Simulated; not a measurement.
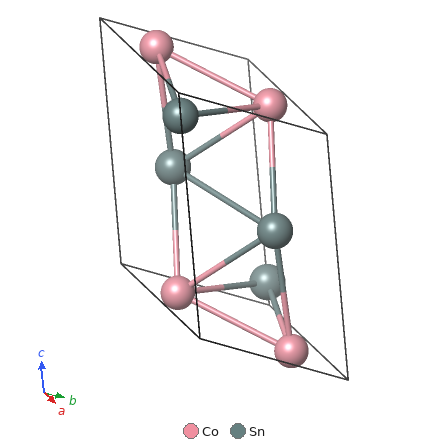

System: CoSn₂, space group I4/mcm (No. 140). The picture shows the cell.

Structure:
```xyz
6
Lattice="-3.1398 3.1398 2.6988 3.1398 -3.1398 2.6988 3.1398 3.1398 -2.6988" Properties=species:S:1:pos:R:3 pbc="T T T"
Co    0.0000    0.0000    1.3494
Co    0.0000    0.0000    4.0481
Sn    1.0445    4.1843    0.0000
Sn    2.0953    1.0445    0.0000
Sn    2.0953   -1.0445    2.6988
Sn    1.0445    2.0953    2.6988
```

How it was computed, with an electronic-structure code: biaxial strain in the xy plane and strain along z of a crystal, fractional coordinates fixed, by plane-wave density functional theory with PAW datasets, free energies less that of the undisturbed cell. Level: PBEsol, no spin polarisation.

- wave cutoff: 420 eV
- k mesh: 12×12×12
- occupations: Gaussian
- smearing width: 0.15 eV
- k shift: (0, 0, 0) (mesh steps)
- start: relaxed

What does the calculation give for the map of the energy change over strain zz and strain xx = yy? The grid: strain zz −0.05, 0, 0.05 ; strain xx = yy −0.05, 0, 0.05.

At the origin the energy is lower than all eight neighbouring grid points, so a minimum lies at or close to the given structure. The energy change is least, 0 meV/atom, at strain zz of 0 and strain xx = yy of 0, and largest, 183 meV/atom, at strain zz of −0.05 and strain xx = yy of −0.05. Near the origin the softest direction lies along strain zz, turned by about 19° so that strain xx = yy takes the opposite sign; the curvature across the valley is 3.8 times that along it.

Energy change (meV/atom); rows strain xx = yy, columns strain zz:
```csv
,-0.05,0,0.05
-0.05,183,94,76
0,36,0,25
0.05,70,69,121
```

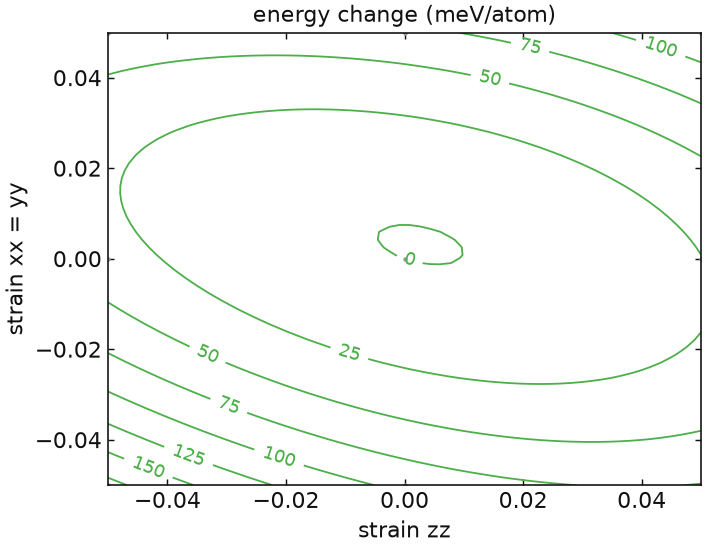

Caveats: no spin polarisation, a magnetic state may lie lower.

Timing: 9 of the runs behind this (PBEsol single point; inputs of 6 atoms) needed 32 to 55 s of wall time each (median 40 s), on 2 threads of Arm Neoverse V1. Launch command: `dft run input.yaml --threads 2 --pin off --max-ram 5120MiB --backend cpu --events-out ev --progress --plain --runs-dir out`. The hosts were shared, and the program was a development build.
